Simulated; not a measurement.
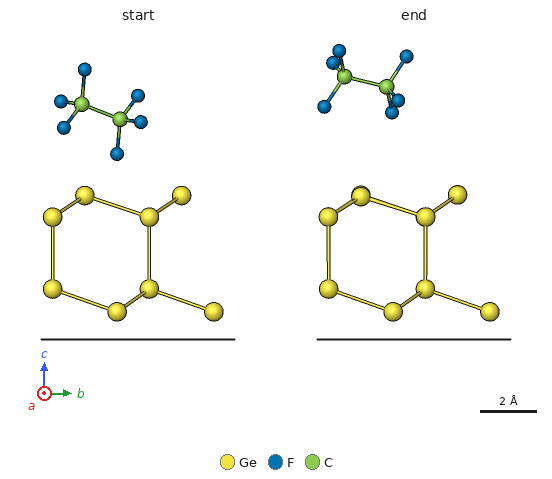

The structure of a slab of composition Ge8CF3 (cut from the Fd-3m phase) before (left) and after (right) a constrained relaxation, at one scale.

The picture is a ball-and-stick view of the cell of the calculation, outlined in the plane, without the vacuum (origin shifted), seen along the a axis.

Case: 1 C2F6 a cell, tilted, over a hollow Ge-Ge site. The slab is the (1 1 1) face of Ge with C2F6 on it. 8 atoms are held fixed.

Level of theory: DFT PBE+D3(BJ), scalar-relativistic, plane waves, PAW.

Input
```yaml
crystal:
  lattice:
    - [8.0601468051, 0.0, 0.0]
    - [-4.0300734025, 6.9802918914, 0.0]
    - [0.0, 0.0, 25.1597764426]
  atoms:
    - { symbol: Ge, position: [0.6666666667, 0.3333333333, 0.3179678491] }
    - { symbol: Ge, position: [0.6666666667, 0.8333333333, 0.3179678491] }
    - { symbol: Ge, position: [0.1666666667, 0.3333333333, 0.3179678491] }
    - { symbol: Ge, position: [0.1666666667, 0.8333333333, 0.3179678491] }
    - { symbol: Ge, position: [0.5, 0.5, 0.3506642958] }
    - { symbol: Ge, position: [0.5, 0.0, 0.3506642958] }
    - { symbol: Ge, position: [0.0, 0.5, 0.3506642958] }
    - { symbol: Ge, position: [0.0, 0.0, 0.3506642958] }
    - { symbol: Ge, position: [0.0, 0.5, 0.4536879146] }
    - { symbol: Ge, position: [0.0, 0.0, 0.4536879146] }
    - { symbol: Ge, position: [0.5, 0.5, 0.4536879146] }
    - { symbol: Ge, position: [0.5, 0.0, 0.4536879146] }
    - { symbol: Ge, position: [0.8333333333, 0.6666666667, 0.4846480316] }
    - { symbol: Ge, position: [0.8333333333, 0.1666666667, 0.4846480316] }
    - { symbol: Ge, position: [0.3333333333, 0.6666666667, 0.4846480316] }
    - { symbol: Ge, position: [0.3333333333, 0.1666666667, 0.4846480316] }
    - { symbol: F, position: [0.7668224998, 0.1660551523, 0.6653571095] }
    - { symbol: C, position: [0.6871922335, 0.150350453, 0.6156070649] }
    - { symbol: F, position: [0.4897962725, 0.0432605962, 0.619621409] }
    - { symbol: F, position: [0.7503727682, 0.0582033589, 0.581783235] }
    - { symbol: C, position: [0.7462923102, 0.3490474642, 0.594017048] }
    - { symbol: F, position: [0.6831117755, 0.4411945584, 0.6278369033] }
    - { symbol: F, position: [0.943692894, 0.4561278895, 0.5899987293] }
    - { symbol: F, position: [0.6666666667, 0.3333333333, 0.5442670034] }
basis:
  ecutwfc: 420
kpoints:
  mp_grid: { grid: [3, 3, 1] }
hamiltonian:
  xc: pbe
  dispersion: d3bj
scf:
  occupations: { method: gaussian, width: 0.1 }
output:
  forces: true
  eigenvalues: true
  write_density: true
  write_potential: true
  elf: true
  volumetric_format: npy
relax:
  adjacent_minimum: "off"
  f_tol: 0.04
  max_steps: 100
  constraints: [{ sites: [0, 1, 2, 3, 4, 5, 6, 7] }]
efield:
  axis: 3
  dipole_correction: true
  ramp_width: 0.04
```

Command:
```bash
dft run input.yaml --threads 4 --pin off --max-ram 10240MiB --backend cpu --events-out ev --progress --plain --runs-dir out
```

Question: What changed between the two?

Answer: The largest move is that of F22, 1.63 Å at 30° to the normal (+c side). Largest moves by element: F 1.63 Å, C 1.23 Å, Ge 0.04 Å. The lattice vectors keep their values. Among the contacts that change: C18–C21 1.524 → 1.565 Å, C18–F19 1.383 → 1.344 Å, Ge5–Ge11 2.592 → 2.597 Å. Over 21 accepted moves (22 points after the start) the energy falls by 1.056 eV per cell of the calculation. The largest force component left free by the constraints goes from 2.2 to 0.021 eV/Å. 1 step only repeated the SCF at the same geometry. The forces were under the threshold at step 8 (counted from 0), but the run went on from there.

Limits of the set-up: the periodic images lie only 8.1 Å apart, so the values are limited by the cell's size.

Time and hardware: the PBE+D3(BJ) relaxation behind this (24 atoms in its input) took 15 min on 4 threads of Intel Xeon Platinum 8259CL (Skylake/Cascade Lake), with a peak memory of 4.5 GiB. The host was shared, and the program was a development build.
